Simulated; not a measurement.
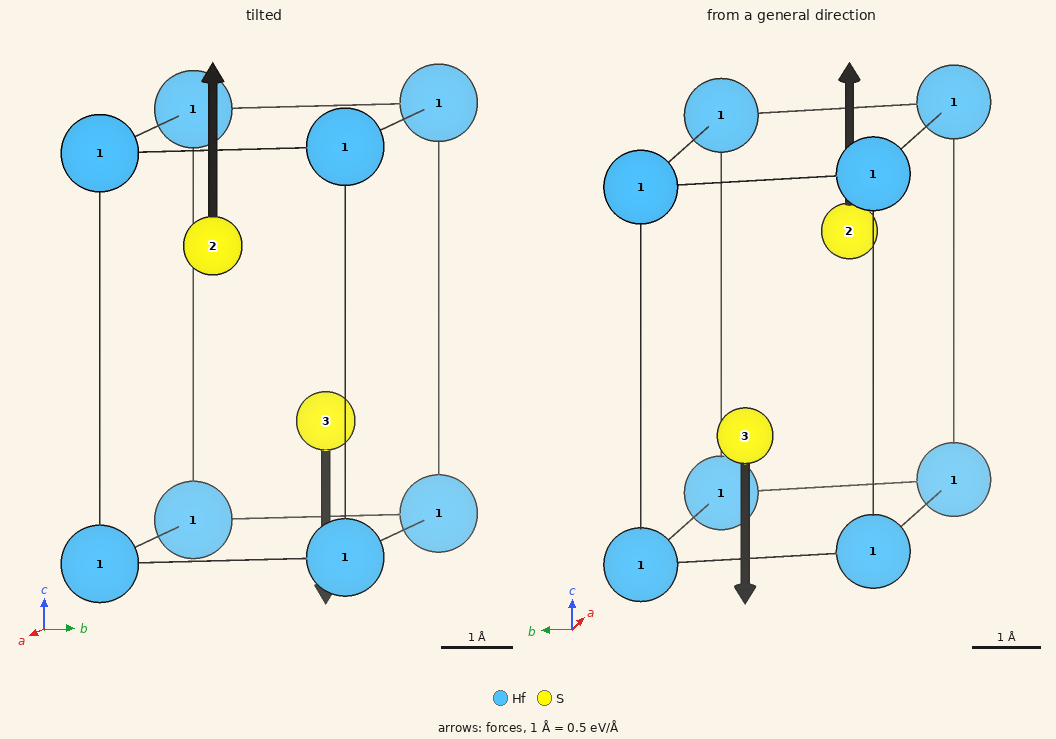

View slightly off an axis and from a general direction, drawn as a spheres-only model. One simulation cell is outlined, and atoms on its boundary appear in each equivalent place. The arrows are the computed forces on the atoms.

System: HfS$_{2}$. Electronic-structure method: DFT PBE, scalar-relativistic, plane waves, PAW. Parameters: plane-wave cutoff 420 eV, a 9×9×6 mesh of k-points, Gaussian smearing of 0.02 eV, no spin polarisation.

### Has this structure been optimised to equilibrium?

No. The atoms still feel forces of up to about 1.1 eV/Å, far above a usual threshold of 0.01 to 0.03 eV/Å.

### Which atom feels the largest force?

S2 and S3, about 1.1 eV/Å.

Origin of the cell: a structure listed in the Materials Project. The cell was then strained or its atoms displaced on purpose. The program was used for an electronic-structure calculation on it.

The PBE single point behind this (3 atoms in its input) took 5.4 s (wall time) on one thread (processor not recorded). The program was a development build.
